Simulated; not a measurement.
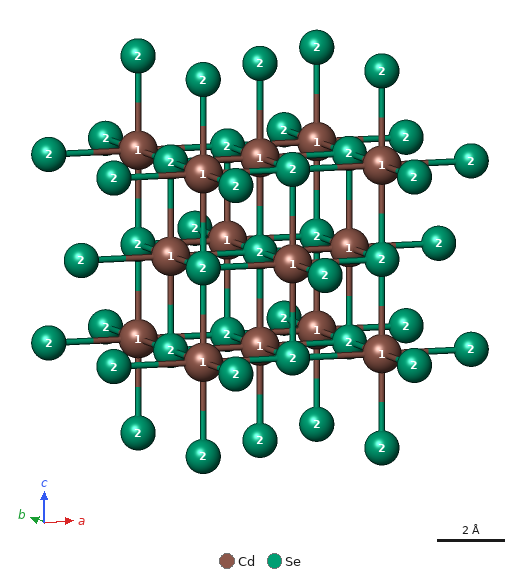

This is a symmetric starting cell of CdSe. The picture is a ball-and-stick view of the conventional cell (4 times the calculation's cell), seen slightly off an axis. Lengths and directions refer to the drawn axes.

Level of theory: DFT PBEsol, scalar-relativistic, plane waves, PAW. Set-up: plane-wave cutoff 420 eV; k-point mesh 12 × 12 × 12; occupations gaussian; smearing width 0.1 eV; no spin polarisation.

The variant: All lengths are scaled by −1.1 % (volume −3.2 %), the atoms keeping their fractional coordinates. No relaxation follows. The starting cell wasn't computed here and needn't be at equilibrium, so the pressure needn't be due to the change alone.

### Predict the response.

Some distances before and after: Cd–Se 2.874 → 2.843 Å. The space group stays Fm-3m (No. 225). The pressure is −2.1 GPa (not all of it need come from the change, since the unchanged cell can be under pressure at this level too). All forces vanish by symmetry.

Cost: the PBEsol single point behind this (2 atoms in its input) took 6.3 s of wall time on one thread (processor not recorded). The program was a development build.
